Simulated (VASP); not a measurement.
# Geometry relaxation, with input and output: NbN (part 1 of 2)

The run: geometry relaxation of NbN (Fm-3m, 2 atoms in the cell). Method and program: Kohn-Sham DFT of a periodic cell, r2SCAN, VASP PAW PBE potentials, recommended, no spin polarisation (VASP 6.6.1).

The structure derives from a Materials Project entry.

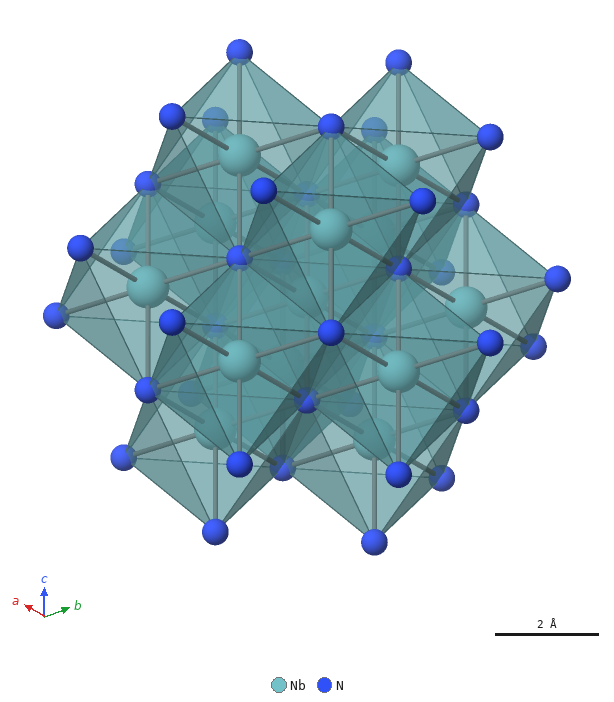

The starting structure (polyhedral view of the cell 4 times as large as that of the calculation, set on its symmetry axes, seen at an oblique angle; polyhedra are completed across the faces of the cell).

### INCAR
```
SYSTEM = NbN
ALGO = Normal ; EDIFF = 1E-7
EDIFFG = -0.005 ; ENCUT = 600
IBRION = 2 ; ISIF = 3
ISMEAR = 0 ; LASPH = .True.
LCHARG = .False. ; LMIXTAU = .True.
LREAL = .False. ; LWAVE = .False.
METAGGA = R2SCAN ; NELM = 60
NSW = 90 ; PREC = Accurate
SIGMA = 0.1
```

### KPOINTS
```
k-points
0
Gamma
  16 16 16
  0 0 0
```

### POSCAR
```
NbN
1.0
    0.0000000000      2.2262340000      2.2262340000
    2.2262340000      0.0000000000      2.2262340000
    2.2262340000      2.2262340000      0.0000000000
Nb N
1 1
Direct
    0.5000000000      0.5000000000      0.5000000000
    0.0000000000      0.0000000000      0.0000000000
```

Launched with:
```bash
cat potpaw_PBE.64/Nb_sv/POTCAR potpaw_PBE.64/N/POTCAR > POTCAR
mpirun -np 1 vasp_std > vasp.out
```

### OSZICAR
```
N       E                     dE             d eps       ncg     rms          rms(c)
DAV:   1     0.162395158606E+03    0.16240E+03   -0.11544E+04  3770   0.167E+03
DAV:   2    -0.320642191805E+02   -0.19446E+03   -0.18727E+03  4368   0.547E+02
DAV:   3    -0.466305718498E+02   -0.14566E+02   -0.14100E+02  6974   0.117E+02
DAV:   4    -0.471559257614E+02   -0.52535E+00   -0.51797E+00  4789   0.182E+01
DAV:   5    -0.471772433325E+02   -0.21318E-01   -0.21309E-01  6577   0.341E+00    0.134E+01
DAV:   6    -0.354817295355E+02    0.11696E+02   -0.12710E+01  6315   0.464E+01    0.307E+00
DAV:   7    -0.362922110326E+02   -0.81048E+00   -0.60109E-01  4553   0.103E+01    0.196E+00
DAV:   8    -0.360249634521E+02    0.26725E+00   -0.42273E-01  4682   0.738E+00    0.910E-01
DAV:   9    -0.362452818364E+02   -0.22032E+00   -0.13851E-01  4065   0.434E+00    0.802E-01
DAV:  10    -0.362416095112E+02    0.36723E-02   -0.13769E-02  5547   0.115E+00    0.552E-01
DAV:  11    -0.362411334516E+02    0.47606E-03   -0.71965E-04  5346   0.246E-01    0.492E-01
DAV:  12    -0.362387990197E+02    0.23344E-02   -0.18229E-02  5079   0.135E+00    0.142E-01
DAV:  13    -0.362384555273E+02    0.34349E-03   -0.19976E-03  4210   0.550E-01    0.697E-02
DAV:  14    -0.362384657385E+02   -0.10211E-04   -0.11957E-04  7112   0.972E-02    0.657E-02
DAV:  15    -0.362383001745E+02    0.16556E-03   -0.96536E-05  4600   0.856E-02    0.616E-02
DAV:  16    -0.362384647427E+02   -0.16457E-03   -0.14414E-04  4825   0.124E-01    0.434E-02
DAV:  17    -0.362384757367E+02   -0.10994E-04   -0.24108E-05  5838   0.544E-02    0.388E-02
DAV:  18    -0.362384733740E+02    0.23627E-05   -0.38956E-06  4257   0.188E-02    0.316E-02
DAV:  19    -0.362384705266E+02    0.28474E-05   -0.23684E-06  6495   0.145E-02    0.245E-02
DAV:  20    -0.362384672139E+02    0.33127E-05   -0.42477E-06  5118   0.169E-02    0.169E-02
DAV:  21    -0.362384665767E+02    0.63714E-06   -0.10638E-06  6055   0.132E-02    0.111E-02
DAV:  22    -0.362384653422E+02    0.12345E-05   -0.16180E-06  5647   0.133E-02    0.453E-03
DAV:  23    -0.362384653831E+02   -0.40924E-07   -0.19907E-07  2718   0.541E-03
   1 F= -.36238465E+02 E0= -.36235356E+02  d E =-.362385E+02
       N       E                     dE             d eps       ncg     rms          rms(c)
DAV:   1    -0.369961455230E+02   -0.75768E+00   -0.32136E+01  3840   0.864E+01    0.799E+00
DAV:   2    -0.362452888143E+02    0.75086E+00   -0.21715E+00  4712   0.224E+01    0.271E+00
DAV:   3    -0.361135081939E+02    0.13178E+00   -0.81771E-01  6189   0.112E+01    0.136E+00
DAV:   4    -0.361645725213E+02   -0.51064E-01   -0.55256E-02  4876   0.315E+00    0.857E-01
DAV:   5    -0.361743671088E+02   -0.97946E-02   -0.14171E-02  6230   0.994E-01    0.537E-01
DAV:   6    -0.361814293210E+02   -0.70622E-02   -0.20991E-02  6499   0.137E+00    0.202E-01
DAV:   7    -0.361806100815E+02    0.81924E-03   -0.40546E-03  4571   0.723E-01    0.152E-01
DAV:   8    -0.361807713593E+02   -0.16128E-03   -0.45062E-04  4765   0.256E-01    0.817E-02
DAV:   9    -0.361807564052E+02    0.14954E-04   -0.51830E-04  5635   0.195E-01    0.115E-02
DAV:  10    -0.361807647266E+02   -0.83214E-05   -0.40660E-05  4831   0.799E-02    0.774E-03
DAV:  11    -0.361807651602E+02   -0.43362E-06   -0.21196E-06  5891   0.176E-02    0.578E-03
DAV:  12    -0.361807641015E+02    0.10588E-05   -0.31864E-06  5960   0.214E-02    0.968E-03
DAV:  13    -0.361807651322E+02   -0.10307E-05   -0.17441E-06  4073   0.186E-02    0.170E-03
DAV:  14    -0.361807651578E+02   -0.25611E-07   -0.15994E-07  2510   0.546E-03
   2 F= -.36180765E+02 E0= -.36177936E+02  d E =0.577002E-01
       N       E                     dE             d eps       ncg     rms          rms(c)
DAV:   1    -0.365938074253E+02   -0.41304E+00   -0.14545E+01  4160   0.591E+01    0.455E+00
DAV:   2    -0.362773645722E+02    0.31644E+00   -0.11953E+00  5213   0.152E+01    0.194E+00
DAV:   3    -0.362303695139E+02    0.46995E-01   -0.35869E-01  6490   0.739E+00    0.668E-01
DAV:   4    -0.362480537208E+02   -0.17684E-01   -0.26930E-02  4881   0.197E+00    0.377E-01
DAV:   5    -0.362517695966E+02   -0.37159E-02   -0.48719E-03  6165   0.738E-01    0.299E-01
DAV:   6    -0.362550586231E+02   -0.32890E-02   -0.79111E-03  6764   0.765E-01    0.118E-01
DAV:   7    -0.362547597381E+02    0.29888E-03   -0.10395E-03  5146   0.393E-01    0.834E-02
DAV:   8    -0.362547708883E+02   -0.11150E-04   -0.16949E-04  5163   0.135E-01    0.463E-02
DAV:   9    -0.362547840407E+02   -0.13152E-04   -0.11018E-04  6285   0.116E-01    0.627E-03
DAV:  10    -0.362547906156E+02   -0.65749E-05   -0.16077E-05  5502   0.441E-02    0.545E-03
DAV:  11    -0.362547897995E+02    0.81612E-06   -0.23148E-06  5782   0.204E-02    0.395E-03
DAV:  12    -0.362547899655E+02   -0.16606E-06   -0.44365E-07  3835   0.600E-03    0.314E-03
DAV:  13    -0.362547899779E+02   -0.12404E-07   -0.14516E-07  2179   0.502E-03
   3 F= -.36254790E+02 E0= -.36251778E+02  d E =-.163246E-01
       N       E                     dE             d eps       ncg     rms          rms(c)
DAV:   1    -0.362548279361E+02   -0.37971E-04   -0.13256E-03  4055   0.557E-01    0.459E-02
DAV:   2    -0.362547967929E+02    0.31143E-04   -0.10149E-04  4876   0.144E-01    0.176E-02
DAV:   3    -0.362547921377E+02    0.46552E-05   -0.31593E-05  6801   0.714E-02    0.724E-03
DAV:   4    -0.362547942511E+02   -0.21133E-05   -0.21666E-06  4853   0.179E-02    0.435E-03
DAV:   5    -0.362547950471E+02   -0.79607E-06   -0.43606E-07  5227   0.616E-03    0.308E-03
DAV:   6    -0.362547961731E+02   -0.11259E-05   -0.84351E-07  6234   0.793E-03    0.133E-03
DAV:   7    -0.362547962328E+02   -0.59730E-07   -0.11648E-07  2706   0.436E-03
   4 F= -.36254796E+02 E0= -.36251786E+02  d E =-.163308E-01
```

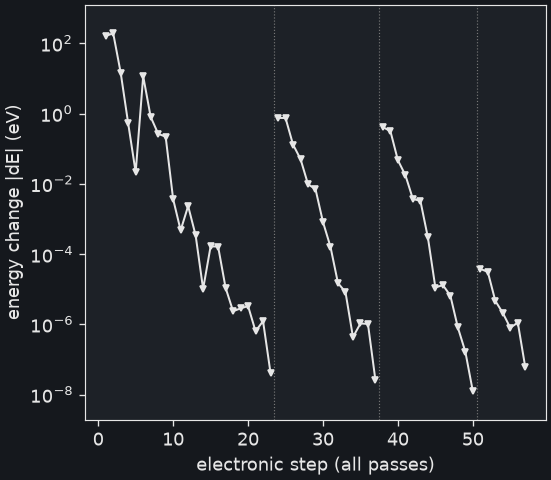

Convergence of the self-consistent field: energy change |dE| against the electronic step. Each stretch between dotted lines is the SCF of one geometry step of a relaxation. The 4 ionic steps take 7 to 23 electronic steps each. The density is held fixed in the first few steps, and dE rises again when its update begins.

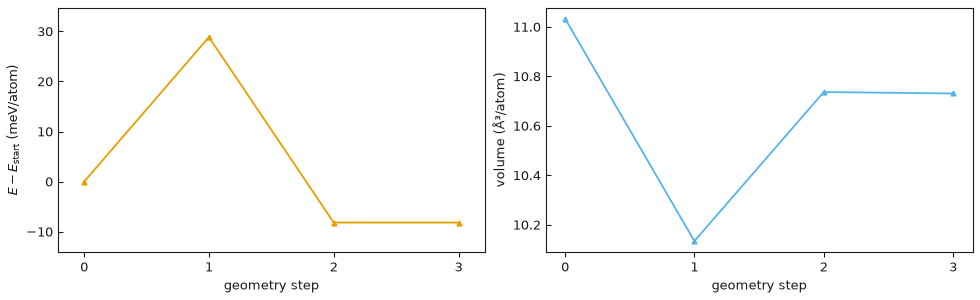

Progress of the relaxation, step by step (steps are counted from 0).

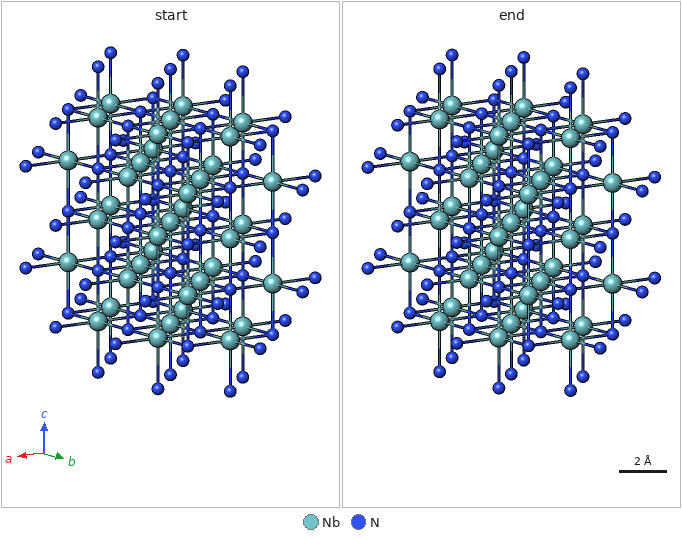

Before (left) and after (right) the relaxation, at one scale (ball-and-stick view of the cell 4 times as large as that of the calculation, set on its symmetry axes, repeated 1 × 2 × 2, with bonded neighbours outside it, seen at an oblique angle). No atom moves by more than 0.005 Å relative to the cell. Cell: a = b = c 4.452 → 4.411 Å (−0.9 %). Volume −2.7 %. Among the contacts that change: Nb1–N2 2.226 → 2.206 Å. The space group stays Fm-3m (No. 225). The energy falls by 8.2 meV per atom in 3 geometry steps. All forces vanish by symmetry, so only the cell relaxes. (Atoms are counted from 1 in the order of the input.)

### Parts of OUTCAR
```
SYSTEM = NbN
   EDIFF = 1E-7
   EDIFFG = -0.005
   ENCUT = 600
   IBRION = 2
   ISIF = 3
   ISMEAR = 0
   LASPH = .True.
   LREAL = .False.
   METAGGA = R2SCAN
   NELM = 60
   NSW = 90
   PREC = Accurate

 ion  position               nearest neighbor table
   1  0.500  0.500  0.500-   2 2.23   2 2.23   2 2.23   2 2.23   2 2.23   2 2.23
   2  0.000  0.000  0.000-   1 2.23   1 2.23   1 2.23   1 2.23   1 2.23   1 2.23

  LATTYP: Found a face centered cubic cell.
 ALAT       =     4.4524680000

  Lattice vectors:

 A1 = (   0.0000000000,   2.2262340000,   2.2262340000)
 A2 = (   2.2262340000,   0.0000000000,   2.2262340000)
 A3 = (   2.2262340000,   2.2262340000,   0.0000000000)

Analysis of symmetry for initial positions (statically):
=====================================================================
 Subroutine PRICEL returns:
 Original cell was already a primitive cell.

 Routine SETGRP: Setting up the symmetry group for a
 face centered cubic supercell.

 Subroutine GETGRP returns: Found 48 space group operations
 (whereof 48 operations were pure point group operations)
 out of a pool of 48 trial point group operations.

The static configuration has the point symmetry O_h .

Analysis of symmetry for dynamics (positions and initial velocities):
=====================================================================
 Subroutine PRICEL returns:
 Original cell was already a primitive cell.

 Routine SETGRP: Setting up the symmetry group for a
 face centered cubic supercell.

 Subroutine GETGRP returns: Found 48 space group operations
 (whereof 48 operations were pure point group operations)
 out of a pool of 48 trial point group operations.

The dynamic configuration has the point symmetry O_h .

 Subroutine INISYM returns: Found 48 space group operations
 (whereof 48 operations are pure point group operations),
 and found     1 'primitive' translations

----------------------------------------------------------------------------------------

                                     Primitive cell

  volume of cell :      22.0670

  direct lattice vectors                    reciprocal lattice vectors
     0.000000000  2.226234000  2.226234000    -0.224594539  0.224594539  0.224594539
     2.226234000  0.000000000  2.226234000     0.224594539 -0.224594539  0.224594539
     2.226234000  2.226234000  0.000000000     0.224594539  0.224594539 -0.224594539

  length of vectors
     3.148370316  3.148370316  3.148370316     0.389009153  0.389009153  0.389009153

  position of ions in fractional coordinates (direct lattice)
     0.500000000  0.500000000  0.500000000
     0.000000000  0.000000000  0.000000000

  ion indices of the primitive-cell ions
   primitive index   ion index
                 1           1
                 2           2

----------------------------------------------------------------------------------------

 KPOINTS: k-points

Automatic generation of k-mesh.
 Grid dimensions read from file:
 generate k-points for:   16   16   16

 Generating k-lattice:

  Cartesian coordinates                     Fractional coordinates (reciprocal lattice)
    -0.014037159  0.014037159  0.014037159     0.062500000  0.000000000  0.000000000
     0.014037159 -0.014037159  0.014037159     0.000000000  0.062500000  0.000000000
     0.014037159  0.014037159 -0.014037159     0.000000000  0.000000000  0.062500000

  Length of vectors
     0.024313072  0.024313072  0.024313072

  Shift w.r.t. Gamma in fractional coordinates (k-lattice)
     0.000000000  0.000000000  0.000000000

 Subroutine IBZKPT returns following result:
 ===========================================

 Found    145 irreducible k-points:

 Following reciprocal coordinates:
            Coordinates               Weight
  0.000000  0.000000  0.000000      1.000000
  0.062500  0.000000  0.000000      8.000000
  0.125000  0.000000  0.000000      8.000000
  0.187500  0.000000  0.000000      8.000000
  0.250000  0.000000  0.000000      8.000000
  0.312500  0.000000  0.000000      8.000000
  0.375000  0.000000  0.000000      8.000000
  0.437500  0.000000  0.000000      8.000000
  0.500000  0.000000  0.000000      4.000000
  0.062500  0.062500  0.000000      6.000000
  0.125000  0.062500  0.000000     24.000000
  0.187500  0.062500  0.000000     24.000000
  0.250000  0.062500  0.000000     24.000000
  0.312500  0.062500  0.000000     24.000000
  0.375000  0.062500  0.000000     24.000000
  0.437500  0.062500  0.000000     24.000000
  0.500000  0.062500  0.000000     24.000000
 -0.437500  0.062500  0.000000     24.000000
 -0.375000  0.062500  0.000000     24.000000
 -0.312500  0.062500  0.000000     24.000000
 -0.250000  0.062500  0.000000     24.000000
 -0.187500  0.062500  0.000000     24.000000
 -0.125000  0.062500  0.000000     24.000000
 -0.062500  0.062500  0.000000     12.000000
 [... further k-points ...]
```

Run time: the r2SCAN cell relaxation behind this (2 atoms in its input) took 11 min of wall time on one MPI rank of Intel Xeon Platinum 8488C (Sapphire Rapids). The host was shared with other jobs, which can slow a run.
